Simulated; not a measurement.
**Run report: Li8Nb8HO15 (charge −1), single-point calculation (part 2 of 2)**

The same run, continued: Li8Nb8HO15 (defect cell, 32 atoms in the cell, total charge −1); DFT PBE, scalar-relativistic, plane waves, PAW, spin-polarised; cutoff 420 eV, 3×3×1 k-mesh, Gaussian smearing of 0.05 eV, collinear spins. The structure derives from an entry of the Crystallography Open Database.

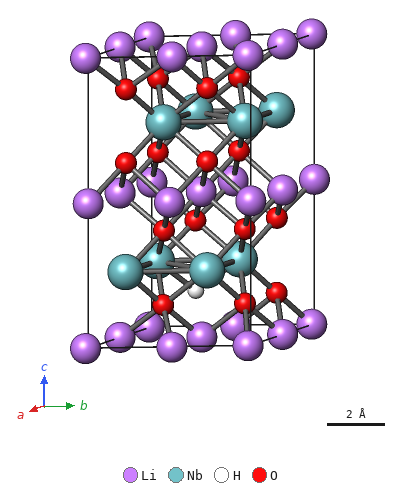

**Figure 1.** The input geometry (ball-and-stick view of the cell of the calculation, seen slightly off an axis).

### The program's output, continued
```
--- Per-component energies (eV) ---
  E_band       = -1372.377276
  E_kinetic    = 6028.367792
  E_local      = -13104.700263  (includes V_loc(G=0)·N_el)
  E_nonlocal   = 1406.601254
  E_hartree    = 4534.678714
  E_xc         = -2634.386869
  E_vxc        = -3276.610960  (∫ρ·V_xc dr)
  E_paw        = -27126.145834  (= ΣΔE_a)
  E_vpaw       = -1495.428006  (= ΣTr[D̂ρ^β])
  E_aug_tail   = 0.035945  (compensation charges beyond the density's cutoff)
  E_ewald      = -15707.073010
  E_smearing   = -0.009303  (= −TS)
  E_closure    = -0.000000  (closes the sum)
  E_deformation_potential = -21.304550  (in the stress; not in F)
  Σ components = -46602.631573   (vs F -46602.631573, Δ=0.00e0)
--- Forces (eV/Å), atoms counted from 1 ---
  atom   1  Li    -0.02447984     0.05553430     0.31177766
  atom   2  Li     0.02140623    -0.05954699     0.32779183
  atom   3  Li     0.00337459     0.01148669     0.25812406
  atom   4  Li    -0.03069162    -0.03690287     0.34101855
  atom   5  Li    -0.00026011    -0.01781817    -0.24390272
  atom   6  Li    -0.01603398     0.00693015    -0.24510450
  atom   7  Li     0.00611091     0.00854871    -0.27942667
  atom   8  Li     0.02121726     0.01028325    -0.24608969
  atom   9  Nb    -0.00457557    -0.00647036     0.02046012
  atom  10  Nb     0.00396991     0.00600701     0.01749483
  atom  11  Nb     0.00279681    -0.01208222     0.01860263
  atom  12  Nb    -0.00513953     0.01007621     0.01808886
  atom  13  Nb     0.17581539     0.51063021    -0.25000601
  atom  14  Nb     0.23389990    -0.31019755    -0.42146471
  atom  15  Nb    -0.21862615     0.22246049    -0.10971649
  atom  16  Nb    -0.04318396    -0.09814463     0.20293106
  atom  17  H     -0.00150883    -0.01172789    -0.02851279
  atom  18  O      0.03791351    -0.01336749    -0.56449895
  atom  19  O     -0.03338998     0.03916378    -0.50940568
  atom  20  O     -0.02265007    -0.06321053    -0.56433266
  atom  21  O     -0.00573764     0.00307740    -0.17969489
  atom  22  O     -0.00074559    -0.00632810    -0.18113063
  atom  23  O      0.00455784     0.00319654    -0.17980408
  atom  24  O     -0.00108944    -0.00034169    -0.16810062
  atom  25  O      0.00258101     0.00239700     0.42490899
  atom  26  O     -0.21568814    -0.18998229     0.59873938
  atom  27  O     -0.05118698     0.14551787     0.54407035
  atom  28  O      0.15123247    -0.21293395     0.58858274
  atom  29  O      0.01209481    -0.00874371     0.11387975
  atom  30  O      0.00055621     0.01434316     0.12428763
  atom  31  O     -0.00806665    -0.00728690     0.10387206
  atom  32  O      0.00550194     0.00537673     0.15640740
  max |Σ_I F_I| component: 1.53e-4 eV/Å
--- Band table (eV; the first three rows and the last of 10) ---
  k-point 0 ↑: bands = ["-42.9887", "-42.8085", "-42.8080", "-42.8047", "-42.0855", "-41.8422", "-41.7425", "-41.7245", "-33.0817", "-33.0608", "-33.0552", "-32.9019", "-32.8862", "-32.8744", "-32.8543", "-32.8374", "-19.7838", "-19.7803", "-19.7800", "-19.3950", "-19.0306", "-19.0298", "-19.0237", "-18.8547", "-18.8487", "-18.7339", "-18.7338", "-18.7331", "-18.6676", "-18.4561", "-18.4560", "-18.4455", "-18.1170", "-18.0102", "-17.9910", "-17.7845", "-17.7722", "-17.7126", "-17.4433", "-17.4365", "-7.5470", "-6.7676", "-6.7047", "-6.6797", "-6.6755", "-6.4583", "-6.4095", "-6.4071", "-6.3452", "-6.0479", "-5.9997", "-5.8000", "-5.7107", "-5.6713", "-5.6636", "5.0929", "5.2592", "5.2620", "5.2851", "5.7875", "5.9023", "5.9042", "5.9846", "6.1953", "6.2292", "6.2423", "6.2804", "6.2879", "6.4142", "6.5311", "6.9925", "7.0065", "7.1310", "7.1332", "7.1475", "7.3327", "7.5863", "7.6084", "7.7165", "7.7178", "7.9540", "8.0093", "8.1284", "8.1505", "8.1942", "8.3327", "8.3423", "8.4146", "8.4179", "8.5220", "8.5233", "8.5447", "8.7258", "8.7337", "8.7944", "8.8675", "8.8939", "9.1944", "9.2253", "9.3282", "9.4827", "11.6318", "11.6593", "11.6615", "12.0382", "12.4532", "12.4596", "12.5610", "13.1472", "14.1347", "14.2438", "14.4758", "14.4765", "15.6106", "15.6150", "15.6343", "15.6794", "15.7502", "15.7520", "15.9646", "15.9981", "16.1865", "16.1954", "16.1974", "16.2578", "16.7650", "16.7753", "16.8642", "16.8702", "16.9352", "16.9430", "16.9431", "16.9657", "17.2682", "17.2748", "17.2754", "17.3607", "17.6207", "17.6333", "17.8674", "17.9017", "17.9176", "18.1319"]
  k-point 1 ↑: bands = ["-42.9440", "-42.8532", "-42.8086", "-42.8057", "-42.0698", "-41.8369", "-41.7495", "-41.7401", "-33.0789", "-33.0610", "-33.0575", "-32.8995", "-32.8865", "-32.8755", "-32.8540", "-32.8389", "-19.6252", "-19.6229", "-19.4731", "-19.3063", "-19.1230", "-19.0313", "-19.0262", "-18.9167", "-18.9156", "-18.8128", "-18.7154", "-18.6657", "-18.5988", "-18.5269", "-18.4616", "-18.3815", "-18.1470", "-18.0359", "-18.0105", "-17.9850", "-17.9074", "-17.7479", "-17.6941", "-17.5031", "-7.2542", "-6.7682", "-6.6684", "-6.6597", "-6.5905", "-6.4504", "-6.4398", "-6.3984", "-6.3829", "-6.0354", "-5.9968", "-5.8619", "-5.7638", "-5.6970", "-5.6904", "5.4068", "5.4543", "5.6281", "5.6648", "5.7561", "5.7585", "6.0517", "6.2699", "6.3150", "6.4101", "6.4967", "6.5958", "6.6040", "6.6791", "6.7846", "6.9111", "6.9835", "7.0632", "7.1436", "7.1545", "7.2915", "7.4035", "7.5110", "7.6596", "7.7203", "7.8697", "7.9635", "8.0021", "8.0090", "8.0409", "8.0522", "8.0888", "8.3222", "8.3277", "8.3968", "8.4039", "8.4550", "8.5795", "8.7310", "8.7871", "8.8609", "8.9586", "9.0242", "9.0993", "9.1140", "9.4576", "11.4405", "11.6541", "11.6692", "11.9834", "12.0908", "12.3832", "12.5428", "12.5728", "14.3293", "14.4146", "14.7593", "14.7946", "15.3274", "15.3821", "15.4033", "15.4877", "15.5816", "15.6863", "15.8076", "15.9498", "16.0064", "16.1304", "16.1798", "16.2239", "16.3380", "16.4659", "16.4991", "16.7879", "16.8323", "16.8861", "16.9005", "16.9764", "16.9803", "17.0265", "17.0910", "17.1674", "17.3413", "17.4216", "17.6309", "17.7655", "17.8910", "18.2302"]
  k-point 2 ↑: bands = ["-42.9440", "-42.8532", "-42.8082", "-42.8061", "-42.0702", "-41.8300", "-41.7704", "-41.7257", "-33.0782", "-33.0639", "-33.0553", "-32.9001", "-32.8865", "-32.8732", "-32.8568", "-32.8378", "-19.6250", "-19.6233", "-19.4729", "-19.3063", "-19.1231", "-19.0306", "-19.0268", "-18.9167", "-18.9156", "-18.8127", "-18.7104", "-18.6658", "-18.6135", "-18.5270", "-18.4540", "-18.3813", "-18.1416", "-18.0547", "-17.9948", "-17.9882", "-17.8922", "-17.7615", "-17.7004", "-17.4951", "-7.2543", "-6.7705", "-6.6647", "-6.6591", "-6.5909", "-6.4511", "-6.4423", "-6.3920", "-6.3850", "-6.0406", "-5.9896", "-5.8743", "-5.7808", "-5.7095", "-5.6540", "5.4075", "5.4521", "5.6360", "5.6637", "5.7542", "5.7571", "6.0469", "6.2809", "6.3251", "6.4005", "6.4998", "6.5945", "6.6157", "6.6548", "6.8192", "6.9042", "6.9801", "7.0586", "7.1451", "7.1528", "7.2971", "7.4055", "7.5105", "7.6683", "7.6883", "7.8656", "7.9636", "7.9919", "8.0098", "8.0419", "8.0536", "8.0816", "8.3116", "8.3273", "8.3970", "8.4015", "8.4795", "8.5692", "8.7687", "8.7757", "8.8461", "8.9507", "9.0380", "9.0813", "9.1184", "9.4554", "11.4422", "11.6550", "11.6682", "11.9861", "12.1288", "12.4104", "12.4859", "12.5921", "14.3053", "14.4491", "14.7599", "14.7949", "15.3252", "15.3824", "15.4034", "15.4851", "15.5775", "15.6671", "15.8662", "15.9498", "15.9734", "16.1268", "16.1618", "16.2248", "16.3152", "16.4393", "16.5653", "16.7934", "16.8265", "16.9007", "16.9055", "16.9720", "16.9781", "17.0314", "17.0901", "17.1679", "17.3428", "17.4232", "17.6092", "17.7380", "17.8736", "18.2278"]
  k-point 4 ↓: bands = ["-42.9416", "-42.8508", "-42.8057", "-42.8039", "-42.0517", "-41.5834", "-41.5082", "-41.4683", "-33.0733", "-33.0570", "-33.0505", "-32.9001", "-32.8861", "-32.8743", "-32.8541", "-32.8381", "-19.6217", "-19.6208", "-19.4702", "-19.3039", "-19.1206", "-19.0282", "-19.0245", "-18.9138", "-18.9129", "-18.8100", "-18.6629", "-18.5793", "-18.5242", "-18.4598", "-18.3656", "-18.2788", "-17.8965", "-17.8146", "-17.7738", "-17.7206", "-17.5864", "-17.4314", "-17.4206", "-17.2069", "-7.2528", "-6.7678", "-6.6658", "-6.6575", "-6.5901", "-6.4441", "-6.4161", "-6.3944", "-6.3818", "-6.0053", "-5.9691", "-5.8267", "-5.7356", "-5.6872", "-5.6177", "5.4162", "5.4700", "5.6366", "5.6736", "5.7569", "5.7594", "6.1572", "6.3121", "6.3463", "6.4308", "6.5541", "6.6243", "6.6465", "6.7346", "6.8482", "6.9584", "7.0082", "7.0843", "7.1728", "7.1814", "7.3394", "7.4072", "7.5824", "7.7139", "7.7565", "7.8966", "7.9702", "8.0143", "8.0260", "8.0510", "8.0580", "8.1321", "8.3450", "8.3738", "8.4025", "8.4421", "8.4947", "8.6201", "8.7940", "8.8064", "8.9098", "9.0051", "9.0726", "9.1415", "9.1685", "9.5030", "11.4497", "11.6609", "11.6741", "11.9928", "12.2778", "12.5692", "12.7047", "12.8065", "14.7422", "14.7944", "14.8769", "14.9497", "15.3662", "15.3929", "15.4093", "15.5162", "15.5912", "15.8382", "15.9539", "16.0497", "16.0936", "16.1512", "16.2264", "16.2692", "16.4483", "16.6393", "16.7050", "16.8325", "16.8648", "16.9792", "17.0008", "17.0318", "17.0420", "17.0961", "17.1792", "17.2982", "17.4679", "17.5781", "17.7726", "17.9767", "18.0596", "18.3733"]
--- Löwdin populations: 32 sites ---
  site symbol       q [e]    m [muB]
     0     Li      2.2698     0.0052
     1     Li      2.2694     0.0047
     2     Li      2.2686     0.0002
     3     Li      2.2693     0.0045
     4     Li      2.2676     0.0008
     5     Li      2.2672     0.0007
     6     Li      2.2664     0.0038
     7     Li      2.2670     0.0007
     8     Nb     12.1729     0.0024
     9     Nb     12.1812     0.0047
    10     Nb     12.1805     0.0045
    11     Nb     12.1807     0.0046
    12     Nb     12.3692     0.4946
    13     Nb     12.3777     0.5105
    14     Nb     12.3617     0.4771
    15     Nb     12.1995     0.0055
    16      H      1.2090    -0.0189
    17      O      6.7664     0.0176
    18      O      6.7708     0.0165
    19      O      6.7674     0.0174
    20      O      6.7349     0.0004
    21      O      6.7343     0.0004
    22      O      6.7351     0.0003
    23      O      6.7329     0.0001
    24      O      6.7619    -0.0100
    25      O      6.7711     0.0341
    26      O      6.7811     0.0353
    27      O      6.7749     0.0346
    28      O      6.7449     0.0005
    29      O      6.7463     0.0005
    30      O      6.7434     0.0005
    31      O      6.7722     0.0010
  spilling = 0.005840 (of n_electrons = 220.000000)
--- Bader charges: 32 sites ---
  site symbol  charge [e]  shift [e]    m [muB]
     0     Li      0.8866     0.0008     0.0045
     1     Li      0.8870     0.0008     0.0040
     2     Li      0.8931     0.0008     0.0003
     3     Li      0.8874     0.0008     0.0037
     4     Li      0.8934     0.0008     0.0003
     5     Li      0.8935     0.0008     0.0003
     6     Li      0.8944     0.0008    -0.0001
     7     Li      0.8937     0.0008     0.0003
     8     Nb      1.6725     0.0002     0.0022
     9     Nb      1.6566     0.0003     0.0042
    10     Nb      1.6582     0.0002     0.0040
    11     Nb      1.6576     0.0002     0.0040
    12     Nb      1.4274     0.0004     0.4302
    13     Nb      1.4118     0.0004     0.4430
    14     Nb      1.4444     0.0004     0.4155
    15     Nb      1.6387     0.0003     0.0240
    16      H     -0.6450     0.0001     0.1090
    17      O     -1.3631     0.0003     0.0423
    18      O     -1.3640     0.0002     0.0384
    19      O     -1.3631     0.0003     0.0408
    20      O     -1.3148     0.0003     0.0007
    21      O     -1.3143     0.0003     0.0007
    22      O     -1.3149     0.0003     0.0007
    23      O     -1.3119     0.0003     0.0007
    24      O     -1.3451     0.0002    -0.0029
    25      O     -1.3429     0.0003     0.0450
    26      O     -1.3477     0.0002     0.0431
    27      O     -1.3449     0.0003     0.0441
    28      O     -1.3266     0.0002     0.0030
    29      O     -1.3277     0.0002     0.0028
    30      O     -1.3252     0.0002     0.0030
    31      O     -1.3452     0.0004     0.0028
  estimated error of the sums over rays = 7.9e-4 e
```

### Key numbers

```json
{"quantity": "outcome", "value": "converged"}
{"quantity": "electrons treated", "value": "220"}
{"quantity": "free energy", "value": "−46602.6316 eV"}
{"quantity": "Fermi energy", "value": "14.485 eV"}
{"quantity": "gap on the k-point mesh", "value": "none (metallic)"}
{"quantity": "net moment of the cell", "value": "1.71 μB"}
{"quantity": "integrated absolute moment", "value": "1.79 μB"}
{"quantity": "largest force (length of the vector)", "value": "0.664 eV/Å"}
{"quantity": "hardware", "value": "4 threads of Arm Neoverse V1, 24 GiB of memory available, shared host"}
{"quantity": "wall time", "value": "2 min (CPU time 7.7 min)"}
{"quantity": "peak memory", "value": "1.3 GiB"}
```

The k-point mesh may be coarse for a cell of this size, so the results may not be converged.
